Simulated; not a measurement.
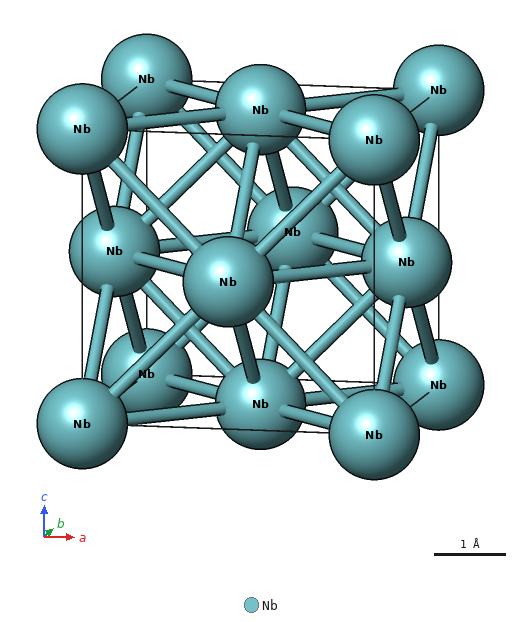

**Figure 1.** The structure as given in the input (ball-and-stick view of the cell 4 times as large as that of the calculation, set on its symmetry axes, seen slightly off an axis). Near neighbours in the crystal (not all of them lie inside the picture): Nb has 12 Nb at 2.98 Å.

**Band-structure calculation of Nb**

Nb (Fm-3m, 1 atom in the cell), computed with DFT PBE, scalar-relativistic, plane waves, PAW, no spin polarisation.

The structure derives from an entry of the Crystallography Open Database.

The program's output
```
scf.n_extra_bands = 6 over 7 filled bands (N_el = 13.0): the run solves 13 bands
Engine: dft, aarch64-unknown-linux-gnu
Pseudopotentials: kind: paw
Pseudopotential: Nb, paw, valence charge 13, recommended cutoff 420 eV (normal), Nb.paw
Functional definition: PBE
  parameter kappa = 0.804
  parameter beta = 0.06672455060314922
  exchange = pbe_x(kappa = kappa, mu = beta*pi^2/3)
  correlation = pbe_c(beta = beta)
Crystal: 1 atoms, lattice volume = 18.767 Å³
Basis set: ecut = 420 eV, 339 PW (Γ), exchange–correlation on 40×40×40 points (8 copies of the dense FFT grid, shifted against one another)
Bands: 13, of which v1, the nominal top of the filled ones, is band 7 counted from 1 (6 counted from 0)
Symmetry: 48 space group operations
Space group: Fm-3m (ITA 225), of the structure as read, at distance tolerance 2.7e-5 Å
k-points: 195 of 5832
Non-local potential: Nb, projectors of the file, l = 0: 3, l = 1: 2, l = 2: 2, l = 3: 1
PAW form: soft (Blöchl's): semilocal exchange-correlation on the pseudo side does not see the compensation charge
PAW one-centre angular grid: Nb, 590 points (default); XC on 64 Gauss nodes
Initial density: superposition of atomic densities (neutral atoms: chi_scale 0, normalization atom), corrected by the library's trained network
Initial wavefunctions: pseudopotential atomic-orbital guess
Functional: x = pbe(κ = 0.804, μ = 0.2195149727645171), c = pbe(β = 0.06672455060314922)
SCF iter   1: F=—  HF=-4551.963779 eV  |F-HF|=—  |Δ(HF+E_count)|=         —  Δρ=2.55e-3  dr2=3.84e-4  ethr=1.77e-3  ⟨swp⟩=5.2  Hψ=14582  notcnv=0  defer=3
preconditioner: auto → none  [metal: Δε(μ)=0.004 eV  Ē_g=10.118 eV  σ=0.100 eV  W_gap=0.02  n_scr=0 (ndim 8)  ℏωp=19.2 eV  f_vac=0.000  D(μ)=1.34/eV (n_scr^D=14)]
SCF iter   2: F=—  HF=-4551.964001 eV  |F-HF|=—  |Δ(HF+E_count)|=   2.22e-4  Δρ=1.35e-3  dr2=1.12e-4  ethr=2.95e-6  ⟨swp⟩=2.5  Hψ=4932  notcnv=0  defer=6
SCF iter   3: F=—  HF=-4551.964095 eV  |F-HF|=—  |Δ(HF+E_count)|=   9.37e-5  Δρ=2.26e-4  dr2=4.35e-6  ethr=8.60e-7  ⟨swp⟩=2.9  Hψ=3566  notcnv=0  defer=6
SCF iter   4: F=—  HF=-4551.964091 eV  |F-HF|=—  |Δ(HF+E_count)|=   4.03e-6  Δρ=8.05e-5  dr2=4.96e-7  ethr=3.35e-8  ⟨swp⟩=2.7  Hψ=3482  notcnv=0  defer=6
iter 5 did not close the SCF: its close was put off for the readings that it lacked (scf_convergence_deferred on its scf_iter line)
SCF iter   5: F=-4551.964091 eV  HF=-4551.964091 eV  |F-HF|=3.67e-8  |Δ(HF+E_count)|=   1.45e-7  Δρ=3.21e-5  dr2=7.49e-8  ethr=3.81e-9  ⟨swp⟩=1.0  Hψ=2185  notcnv=0  defer=6
SCF iter   6: F=-4551.964091 eV  HF=-4551.964091 eV  |F-HF|=2.16e-10  |Δ(HF+E_count)|=   2.46e-8  Δρ=3.05e-6  dr2=7.24e-10  ethr=5.76e-10  ⟨swp⟩=7.9  Hψ=14293  notcnv=0
SCF 1 converged in 6 iterations: F = -4551.964091 eV  dr2 = 7.24e-10
  greatest PAW one-centre occupation: 0.998 electrons in one spin orbital (limit 2), on the Nb atom at site 0 (counted from 0), in its partial waves of l = 0
```

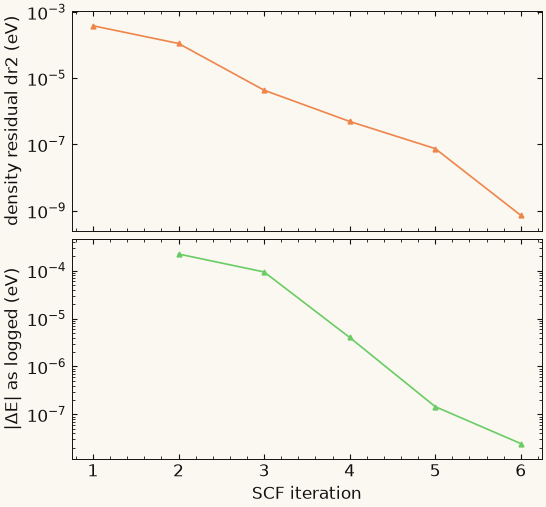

**Figure 2.** Convergence of the self-consistent field: density residual dr2 and size of the energy change against the SCF iteration. The residual falls at every step.

```
NSCF: frozen V_eff on 86 k-points
NSCF: frozen V_eff on 560 k-points
SCF converged after 6 iterations
Free energy (F): -4551.964091 eV
Harris-Foulkes:  -4551.964091 eV  (|F-HF|=2.16e-10)
Internal energy: -4551.957388 eV  (E = F + TS)
E sigma→0 (E₀):  -4551.960739 eV
Entropy (-TS):   -0.006703 eV (-6.703 meV/atom)
Fermi energy:    17.309222 eV
--- Per-component energies (eV) ---
  E_band       = -78.248493
  E_kinetic    = 393.965387
  E_local      = -717.262189  (includes V_loc(G=0)·N_el)
  E_nonlocal   = 119.572922
  E_hartree    = 222.772705
  E_xc         = -175.272964
  E_vxc        = -212.572279  (∫ρ·V_xc dr)
  E_paw        = -3073.277751  (= ΣΔE_a)
  E_vpaw       = -107.497724  (= ΣTr[D̂ρ^β])
  E_aug_tail   = 0.000008  (compensation charges beyond the density's cutoff)
  E_ewald      = -1322.455505
  E_smearing   = -0.006703  (= −TS)
  E_closure    = 0.000000  (closes the sum)
  Σ components = -4551.964091   (vs F -4551.964091, Δ=0.00e0)
--- Forces (eV/Å), atoms counted from 1 ---
  atom   1  Nb    -0.00000000     0.00000000    -0.00000000
  max |Σ_I F_I| component: 2.88e-32 eV/Å
--- Stress (GPa, compression-positive) ---
       -0.033316       0.000000       0.000000
        0.000000      -0.033316      -0.000000
        0.000000       0.000000      -0.033316
  P = ⅓ Tr σ = -0.0333 GPa (-0.333 kbar)
--- Band table (eV; the first three rows and the last of 195) ---
  k-point 0: bands = ["-37.4629", "-12.8658", "-12.8658", "-12.8658", "11.1108", "17.4007", "17.4007", "17.4007", "19.9958", "19.9958", "29.0589", "33.7879", "33.7879"]
  k-point 1: bands = ["-37.4572", "-12.9041", "-12.8706", "-12.8706", "11.2262", "17.3098", "17.4543", "17.4543", "19.9474", "19.9474", "29.2913", "33.2917", "33.9994"]
  k-point 2: bands = ["-37.4406", "-13.0135", "-12.8842", "-12.8842", "11.5577", "17.0763", "17.5944", "17.5944", "19.8376", "19.8376", "29.9186", "32.3030", "34.6120"]
  k-point 194: bands = ["-37.2044", "-13.7009", "-13.5817", "-13.3084", "14.5951", "15.7459", "16.6688", "19.2816", "22.5229", "26.9106", "27.7209", "28.2295", "30.7868"]
--- Löwdin populations: 1 site ---
  site symbol       q [e]
     0     Nb     12.9449
  spilling = 0.004241 (of n_electrons = 13.000000)
--- Bader charges: 1 site ---
  site symbol  charge [e]  shift [e]
     0     Nb      0.0000     0.0000
  estimated error of the sums over rays = 8.0e-7 e
```

File populations.tsv
```
# site	symbol	l	j	q
# orbitals = lowdin
# n_electrons = 13.000000
# spilling = 0.004241
0	Nb	0_4S	-	1.913593
0	Nb	0_5S	-	0.758524
0	Nb	1_4P	-	5.978429
0	Nb	2_4D	-	4.294321
```

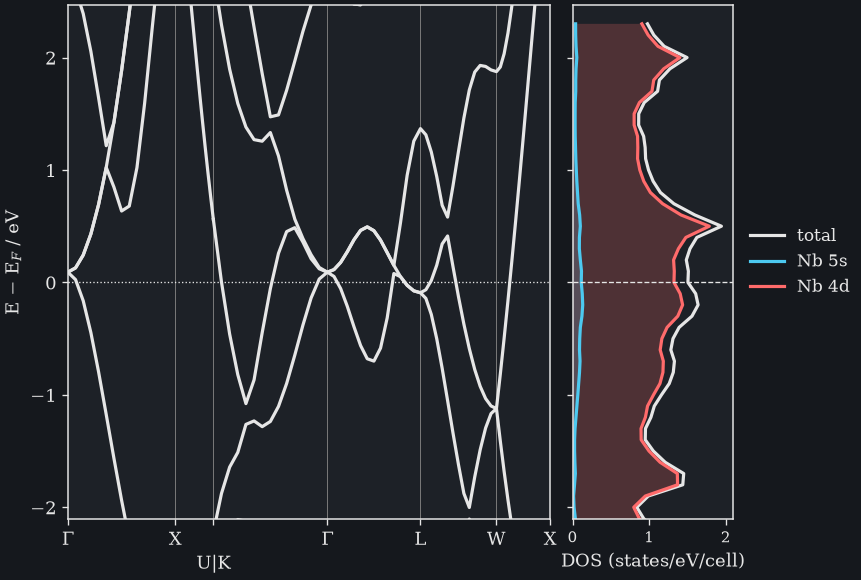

**Figure 3.** Band structure along Γ–X–U|K–Γ–L–W–X and density of states (projected on Löwdin-orthogonalised atomic shells), with energies from the Fermi level. Bands cross the Fermi level: a metal at this level of theory.

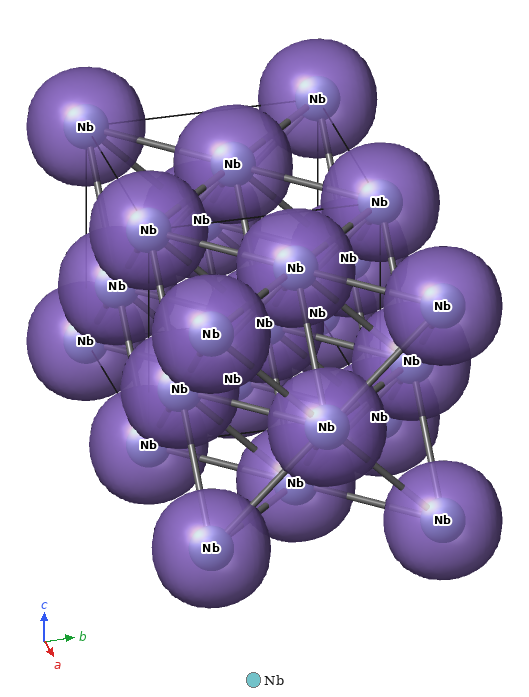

**Figure 4.** Isosurface of the valence pseudo-density at 0.5 e/Å³ (purple), seen at an oblique angle. Sticks mark near contacts. The outline is the cell set on symmetry axes. At this value the density breaks into separate islands; it holds about 70 % of the electrons treated as valence (semicore included). It is pinched off along the Nb–Nb (2.98 Å) contacts. On the grid the lowest density along these lines, outside the cores, is 0.25 e/Å³ (Nb–Nb, 2.98 Å). In a PAW calculation such maps are meaningful between the atoms, not at the nuclei.

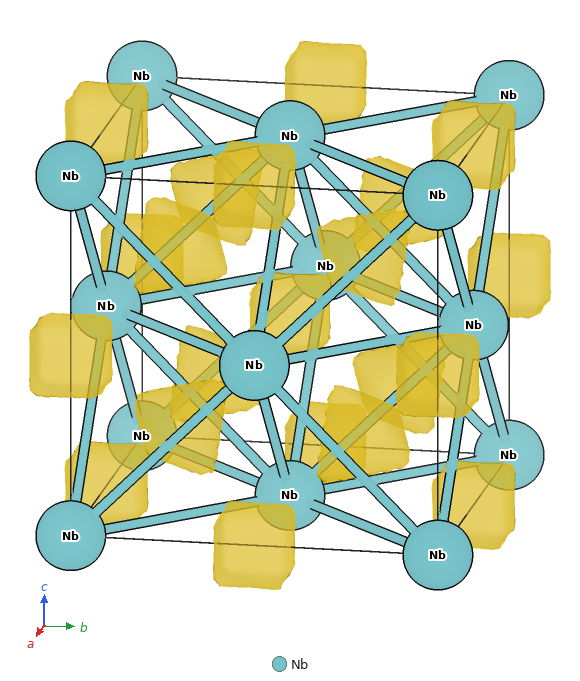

**Figure 5.** Isosurface of the electron localisation function at 0.45 (yellow), seen slightly off an axis. Core shells and regions of very low density are left out. Sticks mark near contacts. The outline is the cell set on symmetry axes. Values along some short contacts: Nb–Nb (2.98 Å): the ELF is about 0.25 at the midpoint; no shared electron pair.

This output came from the following input.

Input file
```yaml
crystal:
  lattice:
    - [0.0, 2.1092289315, 2.1092289315]
    - [2.1092289315, 0.0, 2.1092289315]
    - [2.1092289315, 2.1092289315, 0.0]
  atoms:
    - { symbol: Nb, position: [0.0, 0.0, 0.0] }
basis:
  ecutwfc: 420
kpoints:
  mp_grid: { grid: [18, 18, 18] }
  band_path:
    path:
      - [[0.0, 0.0, 0.0], [0.5, 0.0, 0.5], [0.625, 0.25, 0.625]]
      - [[0.375, 0.375, 0.75], [0.0, 0.0, 0.0], [0.5, 0.5, 0.5], [0.5, 0.25, 0.75], [0.5, 0.0, 0.5]]
    npoints: 14
hamiltonian:
  xc: pbe
scf:
  occupations: { method: gaussian, width: 0.1 }
  n_extra_bands: 6
output:
  forces: true
  stress: true
  eigenvalues: true
  populations: true
  dos: { projected: true, de: 0.02, nscf_kmesh: { grid: [27, 27, 27] } }
  bader: true
  write_density: true
  write_potential: true
  elf: true
  volumetric_format: npy
```

Launch command:
```bash
dft run input.yaml --threads 1 --pin off --max-ram 2560MiB --backend cpu --events-out ev --progress --plain --runs-dir out
```

Key numbers

- outcome: converged
- space group (tolerance 0.01 Å): Fm-3m (225)
- electrons treated: 13
- free energy: −4551.9641 eV
- Fermi energy: 17.309 eV
- gap on the k-point mesh: none (metallic)
- pressure: −0.03 GPa
- largest force (length of the vector): under 0.001 eV/Å
- hardware: 1 thread of Arm Neoverse V2, 24 GiB of memory available, shared host
- wall time: 8.5 s
- peak memory: 0.32 GiB
